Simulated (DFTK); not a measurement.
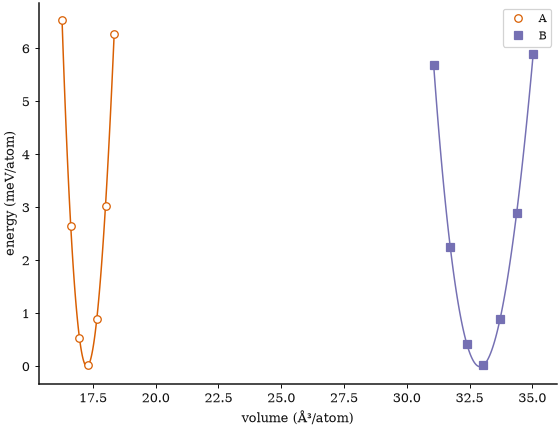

The figure compares two calculations of the energy against volume, each curve from its own zero. The first is for KF, space group Pm-3m (No. 221).

The cell holds 2 atoms.

Computed with DFTK 0.8.2: plane-wave DFT, no spin polarisation; energies at scaled volumes of the given cell, shape and fractions fixed, counted from the fit's minimum, third-order Birch-Murnaghan fit. Level: PBE.

```csv
setting,value
k mesh,8×8×8
occupations,Fermi–Dirac
smearing width,0.05 eV
potentials,dojo.nc.sr.pbe.v0_4_1.standard
wave cutoff,1143 eV
```

In the second, F is replaced by Br on all its sites, which gives KBr in the same structure. The second calculation uses wave cutoff 1006.8213 eV and k mesh 7×7×7.

> Which of A and B is the second calculation, and what did the change do?

B. The equilibrium volume rises from 17.26 to 32.92 Å³/atom (+91 %) and the bulk modulus falls from 33.0 to 15.7 GPa (−52 %).

V0 and the bulk modulus come from third-order Birch–Murnaghan fits.

Timing: of two timed runs behind this (PBE equation of state; inputs of 2 atoms), the shorter needed 7.3 min of wall time and the longer 9 min, on one thread of AMD EPYC 9R14 (Zen 4) or Intel Xeon Platinum 8488C (Sapphire Rapids). Launch command: `julia --threads=1 run.jl`. The hosts were shared with other jobs, which can slow a run.
